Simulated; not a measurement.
# LaCuSb2: structure and electronic properties, part 2 of 2

The task, for LaCuSb2: relax cell and atoms, see whether it has a gap, which orbitals make up the states near it and how charge is shared and compare with the cell as listed.

DFT PBE, scalar-relativistic, plane waves, PAW. Earlier steps stand in the parts before.

**4. Electronic structure at the relaxed geometry**

Input file input.yaml:

```yaml
crystal:
  lattice:
    - [4.400356121, 0.0, 0.0]
    - [0.0, 4.400356121, 0.0]
    - [0.0, 0.0, 10.4201550261]
  atoms:
    - { symbol: La, position: [0.0, 0.5, 0.7480118227] }
    - { symbol: La, position: [0.5, 0.0, 0.2519881773] }
    - { symbol: Cu, position: [0.5, 0.5, 0.5] }
    - { symbol: Cu, position: [0.0, 0.0, 0.5] }
    - { symbol: Sb, position: [0.5, 0.5, 0.0] }
    - { symbol: Sb, position: [0.0, 0.0, 0.0] }
    - { symbol: Sb, position: [0.0, 0.5, 0.3524497912] }
    - { symbol: Sb, position: [0.5, 0.0, 0.6475502088] }
basis:
  ecutwfc: 420
kpoints:
  mp_grid: { grid: [8, 8, 4] }
  band_path:
    path:
      - [[0.0, 0.0, 0.0], [0.0, 0.5, 0.0], [0.5, 0.5, 0.0], [0.0, 0.0, 0.0], [0.0, 0.0, 0.5], [0.0, 0.5, 0.5], [0.5, 0.5, 0.5], [0.0, 0.0, 0.5]]
      - [[0.0, 0.5, 0.0], [0.0, 0.5, 0.5]]
      - [[0.5, 0.5, 0.0], [0.5, 0.5, 0.5]]
    npoints: 14
hamiltonian:
  xc: pbe
scf:
  occupations: { method: gaussian, width: 0.1 }
  n_extra_bands: 20
output:
  forces: true
  stress: true
  eigenvalues: true
  populations: true
  dos: { projected: true, de: 0.02, nscf_kmesh: { grid: [12, 12, 6] } }
  bader: true
  write_density: true
  write_potential: true
  elf: true
  volumetric_format: npy
```

Command:

```bash
$ dft run input.yaml --threads 4 --pin off --max-ram 10240MiB --backend cpu --events-out ev --progress --plain --runs-dir out
```

Standard output:

```text
Warning: RAYON_NUM_THREADS=4 ignored (pool sized by the plan → 4); use --threads N
La: projections on atomic orbitals take those of the free atom [Kr 4d10] 4f0 5s2 5p6 5d1 6s2, of charge +0.00 (hamiltonian.pseudopotentials.projection_atoms); the dataset's partial waves leave at most 1.9e-5 of an orbital's norm unspanned inside its sphere
scf.n_extra_bands = 20 over 60 filled bands (N_el = 120.0): the run solves 80 bands
Engine: dft, x86_64-unknown-linux-gnu
Pseudopotentials: kind: paw
Pseudopotential: La, paw, valence charge 11, recommended cutoff 420 eV (normal), La.paw
Pseudopotential: Cu, paw, valence charge 19, recommended cutoff 420 eV (normal), Cu.paw
Pseudopotential: Sb, paw, valence charge 15, recommended cutoff 420 eV (normal), Sb.paw
Functional definition: PBE
  parameter kappa = 0.804
  parameter beta = 0.06672455060314922
  exchange = pbe_x(kappa = kappa, mu = beta*pi^2/3)
  correlation = pbe_c(beta = beta)
Crystal: 8 atoms, lattice volume = 201.767 Å³
Basis set: ecut = 420 eV, 3963 PW (Γ), exchange–correlation on 60×60×144 points (8 copies of the dense FFT grid, shifted against one another)
Bands: 80, of which v1, the nominal top of the filled ones, is band 60 counted from 1 (59 counted from 0)
Symmetry: 16 space group operations
Space group: P4/nmm (ITA 129), of the structure as read, at distance tolerance 5.9e-5 Å
k-points: 45 of 256
Non-local potential: La, projectors of the file, l = 0: 3, l = 1: 2, l = 2: 2, l = 3: 3
Non-local potential: Cu, projectors of the file, l = 0: 3, l = 1: 2, l = 2: 3, l = 3: 1
Non-local potential: Sb, projectors of the file, l = 0: 2, l = 1: 2, l = 2: 2, l = 3: 2
PAW form: soft (Blöchl's): semilocal exchange-correlation on the pseudo side does not see the compensation charge
PAW one-centre angular grid: La, 590 points (default); XC on 64 Gauss nodes
PAW one-centre angular grid: Cu, 590 points (default); XC on 64 Gauss nodes
PAW one-centre angular grid: Sb, 590 points (default); XC on 64 Gauss nodes
Initial density: superposition of atomic densities (neutral atoms: chi_scale 0, normalization atom), corrected by the library's trained network
Initial wavefunctions: pseudopotential atomic-orbital guess
Functional: x = pbe(κ = 0.804, μ = 0.2195149727645171), c = pbe(β = 0.06672455060314922)
SCF iter   1: F=—  HF=-51694.346590 eV  |F-HF|=—  |Δ(HF+E_count)|=         —  Δρ=3.85e-3  dr2=5.94e-2  ethr=1.77e-3  ⟨swp⟩=6.0  Hψ=13701  notcnv=0
preconditioner: auto → Kerker (q_TF=auto, 2.502 Å⁻¹)  [metal: Δε(μ)=0.037 eV  Ē_g=8.329 eV  σ=0.100 eV  W_gap=0.20  n_scr=56 (ndim 8)  ℏωp=20.2 eV  f_vac=0.000  D(μ)=2.46/eV (n_scr^D=8)]
SCF iter   2: F=—  HF=-51694.345355 eV  |F-HF|=—  |Δ(HF+E_count)|=   1.23e-3  Δρ=1.64e-3  dr2=2.05e-2  ethr=4.95e-5  ⟨swp⟩=2.1  Hψ=6126  notcnv=0
SCF iter   3: F=—  HF=-51694.345262 eV  |F-HF|=—  |Δ(HF+E_count)|=   9.31e-5  Δρ=1.03e-3  dr2=8.68e-3  ethr=1.71e-5  ⟨swp⟩=1.9  Hψ=3393  notcnv=0
SCF iter   4: F=—  HF=-51694.344720 eV  |F-HF|=—  |Δ(HF+E_count)|=   5.42e-4  Δρ=2.73e-4  dr2=8.72e-4  ethr=7.24e-6  ⟨swp⟩=2.0  Hψ=3617  notcnv=0
SCF iter   5: F=—  HF=-51694.344669 eV  |F-HF|=—  |Δ(HF+E_count)|=   5.14e-5  Δρ=1.07e-4  dr2=9.70e-5  ethr=7.27e-7  ⟨swp⟩=2.0  Hψ=3960  notcnv=0
SCF iter   6: F=—  HF=-51694.344670 eV  |F-HF|=—  |Δ(HF+E_count)|=   1.48e-6  Δρ=8.41e-5  dr2=2.55e-5  ethr=8.08e-8  ⟨swp⟩=2.0  Hψ=4579  notcnv=0  defer=2
SCF iter   7: F=—  HF=-51694.344669 eV  |F-HF|=—  |Δ(HF+E_count)|=   6.13e-7  Δρ=2.46e-5  dr2=3.39e-6  ethr=2.12e-8  ⟨swp⟩=2.0  Hψ=3842  notcnv=0  defer=7
SCF iter   8: F=—  HF=-51694.344669 eV  |F-HF|=—  |Δ(HF+E_count)|=   2.24e-8  Δρ=7.54e-6  dr2=2.07e-7  ethr=2.82e-9  ⟨swp⟩=2.0  Hψ=4551  notcnv=0  defer=7
SCF iter   9: F=-51694.344669 eV  HF=-51694.344669 eV  |F-HF|=2.47e-8  |Δ(HF+E_count)|=   4.65e-9  Δρ=2.96e-6  dr2=2.31e-8  ethr=8.33e-11  ⟨swp⟩=13.6  Hψ=28157  notcnv=0
SCF 1 converged in 9 iterations: F = -51694.344669 eV  dr2 = 2.31e-8
NSCF: frozen V_eff on 129 k-points
NSCF: frozen V_eff on 112 k-points
SCF converged after 9 iterations
Free energy (F): -51694.344669 eV
Harris-Foulkes:  -51694.344669 eV  (|F-HF|=2.47e-8)
Internal energy: -51694.332834 eV  (E = F + TS)
E sigma→0 (E₀):  -51694.338752 eV
Entropy (-TS):   -0.011835 eV (-1.479 meV/atom)
Fermi energy:    12.001789 eV
--- Per-component energies (eV) ---
  E_band       = -1502.414716
  E_kinetic    = 1814.304079
  E_local      = -20715.111540  (includes V_loc(G=0)·N_el)
  E_nonlocal   = 2432.465036
  E_hartree    = 9455.767302
  E_xc         = -1011.956784
  E_vxc        = -912.202028  (∫ρ·V_xc dr)
  E_paw        = -32473.826254  (= ΣΔE_a)
  E_vpaw       = -3033.400828  (= ΣTr[D̂ρ^β])
  E_aug_tail   = 0.000565  (compensation charges beyond the density's cutoff)
  E_ewald      = -11195.975239
  E_smearing   = -0.011835  (= −TS)
  E_closure    = 0.000000  (closes the sum)
  Σ components = -51694.344669   (vs F -51694.344669, Δ=0.00e0)
--- Forces (eV/Å), atoms counted from 1 ---
  atom   1  La     0.00000000     0.00000000     0.00074909
  atom   2  La     0.00000000     0.00000000    -0.00074909
  atom   3  Cu     0.00000000     0.00000000    -0.00000000
  atom   4  Cu     0.00000000     0.00000000     0.00000000
  atom   5  Sb     0.00000000     0.00000000     0.00000000
  atom   6  Sb     0.00000000     0.00000000     0.00000000
  atom   7  Sb     0.00000000     0.00000000     0.00061236
  atom   8  Sb     0.00000000     0.00000000    -0.00061236
  max |Σ_I F_I| component: 1.38e-17 eV/Å
--- Stress (GPa, compression-positive) ---
       -0.021896       0.000000       0.000000
        0.000000      -0.021896       0.000000
        0.000000       0.000000       0.024010
  P = ⅓ Tr σ = -0.0066 GPa (-0.066 kbar)
--- Band table (eV; the first three rows and the last of 45) ---
  k-point 0: bands = ["-100.6269", "-100.6265", "-58.0413", "-58.0406", "-57.9943", "-57.9943", "-57.9900", "-57.9900", "-20.6589", "-20.6581", "-16.9074", "-16.8351", "-16.7366", "-16.6794", "-16.6794", "-16.6659", "-16.6579", "-16.6339", "-16.6339", "-16.5688", "-16.5171", "-16.5171", "-16.5144", "-16.5144", "-16.5127", "-16.5112", "-16.5069", "-16.5054", "-16.5053", "-16.5045", "-4.5723", "-4.4696", "-4.3413", "-4.3413", "-4.3353", "-4.3353", "0.8213", "1.8331", "2.6409", "5.9328", "7.4547", "7.8274", "8.3623", "8.3623", "8.7043", "8.9795", "8.9795", "9.0284", "9.0284", "9.0603", "9.3856", "9.4799", "9.5453", "9.7647", "10.1724", "10.1724", "10.7967", "11.6955", "11.7466", "12.3238", "12.3238", "13.1966", "13.7809", "13.8412", "13.8412", "13.8464", "13.8464", "13.9328", "14.0091", "14.0163", "14.0168", "14.1075", "14.1075", "14.2800", "14.2800", "14.3322", "14.5871", "14.6310", "14.7223", "14.7223"]
  k-point 1: bands = ["-100.6269", "-100.6266", "-58.0413", "-58.0406", "-57.9943", "-57.9943", "-57.9900", "-57.9900", "-20.6588", "-20.6582", "-16.9074", "-16.8351", "-16.7366", "-16.6794", "-16.6794", "-16.6659", "-16.6579", "-16.6339", "-16.6339", "-16.5688", "-16.5171", "-16.5171", "-16.5144", "-16.5144", "-16.5127", "-16.5112", "-16.5069", "-16.5054", "-16.5053", "-16.5045", "-4.5593", "-4.4836", "-4.3407", "-4.3407", "-4.3359", "-4.3359", "0.8701", "1.7219", "2.7085", "5.9335", "7.2989", "8.0598", "8.3544", "8.3544", "8.7043", "8.9888", "8.9888", "9.0391", "9.0450", "9.0450", "9.1915", "9.4799", "9.7563", "9.7647", "10.1372", "10.1372", "10.8564", "11.5267", "11.8136", "12.3472", "12.3472", "12.9795", "13.6457", "13.8170", "13.8170", "13.8672", "13.8672", "14.0071", "14.0192", "14.0252", "14.0439", "14.1039", "14.1039", "14.2754", "14.3401", "14.3401", "14.5792", "14.6387", "14.7645", "14.7645"]
  k-point 2: bands = ["-100.6269", "-100.6265", "-58.0413", "-58.0406", "-57.9943", "-57.9943", "-57.9900", "-57.9900", "-20.6586", "-20.6584", "-16.9074", "-16.8351", "-16.7366", "-16.6794", "-16.6794", "-16.6659", "-16.6579", "-16.6339", "-16.6339", "-16.5688", "-16.5171", "-16.5171", "-16.5144", "-16.5144", "-16.5127", "-16.5112", "-16.5070", "-16.5053", "-16.5053", "-16.5045", "-4.5370", "-4.5068", "-4.3399", "-4.3399", "-4.3367", "-4.3367", "0.9295", "1.6104", "2.7658", "5.9342", "7.2033", "8.2548", "8.3468", "8.3468", "8.7043", "8.9935", "8.9935", "9.0188", "9.0522", "9.0670", "9.0670", "9.4799", "9.7647", "9.9065", "10.1013", "10.1013", "10.9143", "11.3391", "11.9185", "12.3703", "12.3703", "12.7382", "13.6568", "13.7938", "13.7938", "13.8848", "13.8848", "14.0056", "14.0209", "14.0328", "14.0639", "14.1017", "14.1017", "14.2262", "14.3991", "14.3991", "14.5729", "14.6447", "14.8083", "14.8406"]
  k-point 44: bands = ["-100.6267", "-100.6267", "-58.0409", "-58.0409", "-57.9947", "-57.9947", "-57.9897", "-57.9897", "-20.6396", "-20.6396", "-16.8133", "-16.8133", "-16.7807", "-16.7807", "-16.6842", "-16.6842", "-16.6296", "-16.6296", "-16.5883", "-16.5883", "-16.5192", "-16.5192", "-16.5149", "-16.5149", "-16.5096", "-16.5096", "-16.5031", "-16.5031", "-16.4998", "-16.4998", "-4.5403", "-4.5403", "-4.5367", "-4.5367", "-4.4117", "-4.4117", "2.7606", "2.7606", "3.3178", "3.3178", "6.9837", "6.9837", "7.1291", "7.1291", "8.8875", "8.8875", "8.9582", "8.9582", "8.9720", "8.9720", "9.3111", "9.3111", "9.7334", "9.7334", "9.8392", "9.8392", "10.0050", "10.0050", "10.3581", "10.3581", "13.5832", "13.5832", "13.7834", "13.7834", "13.8755", "13.8755", "14.0495", "14.0495", "14.0532", "14.0532", "14.0878", "14.0878", "14.1093", "14.1093", "14.5302", "14.5302", "15.4180", "15.4180", "15.9322", "15.9322"]
--- Löwdin populations: 8 sites ---
  site symbol       q [e]
     0     La     10.9939
     1     La     10.9939
     2     Cu     18.4563
     3     Cu     18.4563
     4     Sb     14.9838
     5     Sb     14.9838
     6     Sb     15.3509
     7     Sb     15.3509
  spilling = 0.003585 (of n_electrons = 120.000000)
--- Bader charges: 8 sites ---
  site symbol  charge [e]  shift [e]
     0     La      1.4029     0.0000
     1     La      1.4029     0.0000
     2     Cu     -0.1345     0.0024
     3     Cu     -0.1345     0.0024
     4     Sb     -0.5210     0.0000
     5     Sb     -0.5210     0.0000
     6     Sb     -0.7474     0.0024
     7     Sb     -0.7474     0.0024
  estimated error of the sums over rays = 8.0e-4 e
```

Wall time 36 s (4 threads of Intel Xeon 6975P-C (Granite Rapids), shared host); peak memory 1.6 GiB.

Site by site:

| atom | Löwdin electrons | Bader charge (e) | Bader volume (Å³) |
| --- | --- | --- | --- |
| La1 | 10.99 | +1.40 | 23.3 |
| La2 | 10.99 | +1.40 | 23.3 |
| Cu3 | 18.46 | -0.13 | 15.7 |
| Cu4 | 18.46 | -0.13 | 15.7 |
| Sb5 | 14.98 | -0.52 | 31.9 |
| Sb6 | 14.98 | -0.52 | 31.9 |
| Sb7 | 15.35 | -0.75 | 29.9 |
| Sb8 | 15.35 | -0.75 | 29.9 |

The Löwdin counts miss 0.43 of the 120 electrons, which the atomic orbitals do not span, so they are no charges.

bands.tsv at the labelled points (eV, zero at the Fermi level; the bands nearest the Fermi level):

```
point  band 57  band 58  band 59  band 60  band 61  band 62  band 63  band 64
    Γ    -1.21    -0.31    -0.26     0.32     0.32     1.20     1.78     1.84
    X    -1.21    -1.21    -0.81    -0.81    -0.35    -0.35     1.65     1.65
    M    -1.99    -1.99    -1.56    -1.56     1.74     1.74     1.91     1.91
    Γ    -1.21    -0.31    -0.26     0.32     0.32     1.20     1.78     1.84
    Z    -1.09    -0.66    -0.08     0.37     0.37     0.74     1.66     1.79
    R    -0.74    -0.74    -0.60    -0.60     0.10     0.10     1.44     1.44
    A    -2.00    -2.00    -1.64    -1.64     1.58     1.58     1.78     1.78
    Z    -1.09    -0.66    -0.08     0.37     0.37     0.74     1.66     1.79
    X    -1.21    -1.21    -0.81    -0.81    -0.35    -0.35     1.65     1.65
    R    -0.74    -0.74    -0.60    -0.60     0.10     0.10     1.44     1.44
    M    -1.99    -1.99    -1.56    -1.56     1.74     1.74     1.91     1.91
    A    -2.00    -2.00    -1.64    -1.64     1.58     1.58     1.78     1.78
```

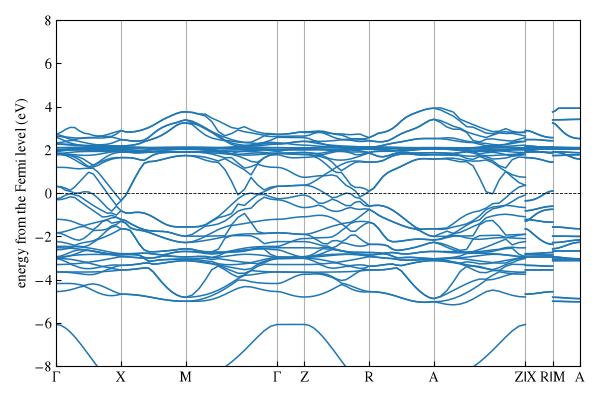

Bands along the path. Deeper bands lie below the window drawn.

Counts of states by energy window (eV from the Fermi level), total and by projection:

```csv
from,to,total,La 5d,La 4f,Cu 3d,Sb 5p
-8,-7,0.54,0.04,0.00,0.00,0.08
-7,-6,0.27,0.02,0.00,0.00,0.03
-6,-5,0.07,0.01,0.00,0.01,0.03
-5,-4,4.22,0.43,0.02,0.67,2.05
-4,-3,10.08,0.51,0.04,6.29,2.78
-3,-2,14.01,0.68,0.05,10.10,2.59
-2,-1,7.40,1.49,0.10,1.76,3.58
-1,0,4.06,0.95,0.20,0.56,2.07
0,1,1.81,0.41,0.25,0.08,0.86
1,2,11.59,2.51,7.00,0.11,0.81
```

The solved bands begin to run out at 2.6 eV, so nothing above is shown.

A further 79 or so states lie below the table's range.

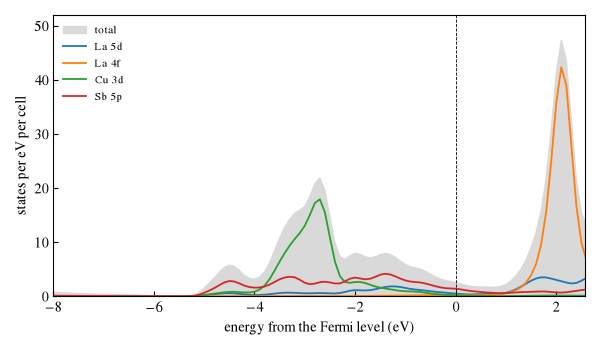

Total and projected density of states, smoothed over about 0.40 eV.

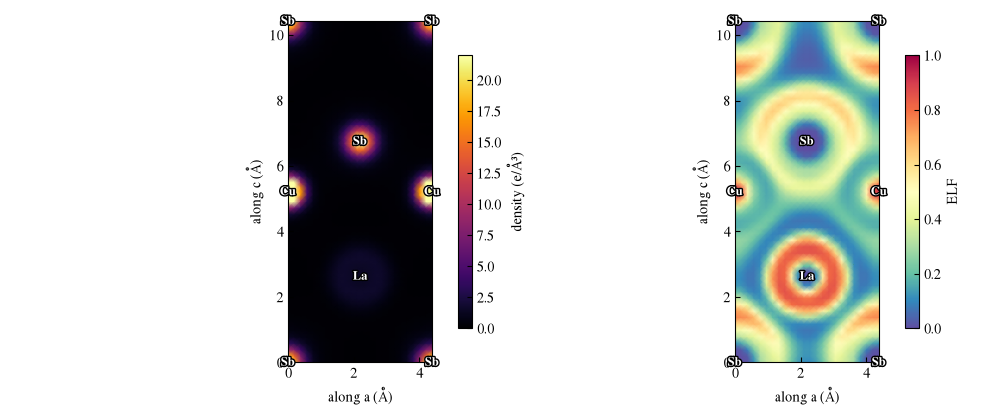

Density (left) and ELF (right) in a lattice plane of the grid's cell (edges 4.40 and 10.42 Å, at 0.000 of the third edge), which holds La and Cu and Sb. Only atoms in the plane are labelled; the density scale stops at 22.00 e/Å³. Both are smooth fields of the valence electrons: close to the nuclei they are not physical.

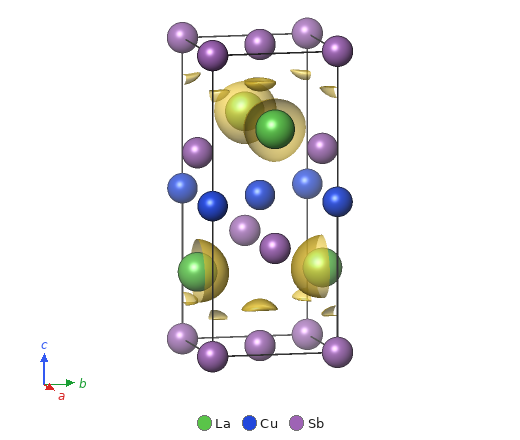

Surface of ELF = 0.69, drawn in one cell.

The highest ELF values outside the cores: 0.75 beside Sb, off the lines to its neighbours, 1.4 Å from Sb.

**5. The cell as listed, for comparison**

Input file input.yaml:

```yaml
crystal:
  lattice:
    - [4.3965481, 0.0, 0.0]
    - [0.0, 4.3965481, 0.0]
    - [0.0, 0.0, 10.37948639]
  atoms:
    - { symbol: La, position: [0.0, 0.5, 0.75071427] }
    - { symbol: La, position: [0.5, 0.0, 0.24928573] }
    - { symbol: Cu, position: [0.5, 0.5, 0.5] }
    - { symbol: Cu, position: [0.0, 0.0, 0.5] }
    - { symbol: Sb, position: [0.5, 0.5, 0.0] }
    - { symbol: Sb, position: [0.0, 0.0, 0.0] }
    - { symbol: Sb, position: [0.0, 0.5, 0.35664302] }
    - { symbol: Sb, position: [0.5, 0.0, 0.64335698] }
basis:
  ecutwfc: 420
kpoints:
  mp_grid: { grid: [8, 8, 4] }
hamiltonian:
  xc: pbe
scf:
  occupations: { method: gaussian, width: 0.1 }
output:
  forces: true
  stress: true
  eigenvalues: true
  populations: true
```

Command:

```bash
$ dft run input.yaml --threads 4 --pin off --max-ram 10240MiB --backend cpu --events-out ev --progress --plain --runs-dir out
```

Standard output (excerpt; [...] marks lines left out):

```text
[...]
SCF converged after 11 iterations
Free energy (F): -51694.322156 eV
[...]
E sigma→0 (E₀):  -51694.316045 eV
Entropy (-TS):   -0.012222 eV (-1.528 meV/atom)
Fermi energy:    12.098145 eV
[...]
--- Forces (eV/Å), atoms counted from 1 ---
  atom   1  La     0.00000000     0.00000000    -0.21023128
  atom   2  La     0.00000000     0.00000000     0.21023128
  atom   3  Cu    -0.00000000     0.00000000     0.00000000
[...]
        0.000000       0.501040       0.000000
        0.000000       0.000000       0.934524
  P = ⅓ Tr σ = 0.6455 GPa (6.455 kbar)
--- Band table (eV; the first three rows and the last of 45) ---
[...]
--- Löwdin populations: 8 sites ---
  site symbol       q [e]
     0     La     10.9951
     1     La     10.9951
     2     Cu     18.4496
     3     Cu     18.4496
     4     Sb     14.9736
     5     Sb     14.9736
     6     Sb     15.3646
     7     Sb     15.3646
  spilling = 0.003617 (of n_electrons = 120.000000)
```

It took 7.8 s on 4 threads of Intel Xeon 6975P-C (Granite Rapids), shared host; peak memory 1 GiB.

Site by site:

| atom | Löwdin electrons |
| --- | --- |
| La1 | 11.00 |
| La2 | 11.00 |
| Cu3 | 18.45 |
| Cu4 | 18.45 |
| Sb5 | 14.97 |
| Sb6 | 14.97 |
| Sb7 | 15.36 |
| Sb8 | 15.36 |

The Löwdin counts miss 0.43 of the 120 electrons, which the atomic orbitals do not span, so they are no charges.

**6. Atoms relaxed in the listed cell**

Changes to input.yaml since step 5:

```diff
@@ -26,2 +26,5 @@
   eigenvalues: true
-  populations: true
+relax:
+  adjacent_minimum: "off"
+  f_tol: 0.01
+  max_steps: 40
```

Command:

```bash
$ dft run input.yaml --threads 4 --pin off --max-ram 10240MiB --backend cpu --events-out ev --progress --plain --runs-dir out
```

Standard output (excerpt; [...] marks lines left out):

```text
Warning: output.stress: scf.convergence.dr2_threshold = 1e-7 eV (the SCF's general default) is looser than the 8e-10 eV advised for a printed stress (1e-10 eV for each atom of the cell: 8). What an SCF threshold leaves in a stress goes as its square root, and in the free energy as the [...]
Warning: RAYON_NUM_THREADS=4 ignored (pool sized by the plan → 4); use --threads N
[...]
[... 3 set-up lines as earlier in the session ...]
[...]
  atoms:
    - { symbol: La, position: [-1.283364302086671e-36, 0.5, 0.7478646161731335] }
    - { symbol: La, position: [0.5, -5.133457208346684e-37, 0.25213538382686634] }
    - { symbol: Cu, position: [0.5, 0.5, 0.4999999999999999] }
    - { symbol: Cu, position: [-6.416821510433355e-36, 1.711152402782228e-37, 0.4999999999999999] }
    - { symbol: Sb, position: [0.5, 0.5, -4.178249796753206e-20] }
    - { symbol: Sb, position: [1.3090315881284044e-35, -5.133457208346684e-37, -4.178249796753206e-20] }
    - { symbol: Sb, position: [-2.6522862243124534e-36, 0.5, 0.35213839434398253] }
    - { symbol: Sb, position: [0.5, 2.2244981236168963e-36, 0.6478616056560171] }
```

Run time: 22 s. Hardware: 4 threads of Intel Xeon 6975P-C (Granite Rapids), shared host; peak memory 1 GiB.

Relaxation path:

```csv
step,E - E(step 1) (eV/cell),largest force component (eV/Å)
1,0.0000,0.3227
2,-0.0178,0.1131
3,-0.0211,0.0012
4,-0.0211,0.0013
```

Step 1 is the start.

**7. What came out**

What follows sums up all 2 parts. Changes of volume or cell count from the first structure of part 1.

```
                  quantity                                                                       value
              relaxed cell  a = 4.400 Å, b = 4.400 Å, c = 10.420 Å, α = 90.00°, β = 90.00°, γ = 90.00°
      space group (0.01 Å)                                                            P4/nmm (No. 129)
                    volume                                                               25.22 Å³/atom
                       gap                                                                none (metal)
 states at the Fermi level                                                        2.86 per eV per cell
             Bader charges                                     La +1.40, Cu -0.13, Sb -0.75 to -0.52 e
               listed cell              2.8 meV/atom above the relaxed cell, 0.6 GPa, gap none (metal)
listed cell, atoms relaxed              0.2 meV/atom above the relaxed cell, 0.4 GPa, gap none (metal)
```

What this shows: The relaxed volume is 0.6 % larger than at the start. It comes out metallic. Of the projected weight within 0.25 eV of the Fermi level, the largest part is Sb 5p (57 %) and La 5d (21 %). Charge transfer between the atoms is strong (Bader charges up to 1.4 e). Held at the listed cell, the crystal is under 0.4 GPa and lies 0.2 meV/atom higher. These runs have no spin-orbit coupling; with La, Sb it would split and shift bands.
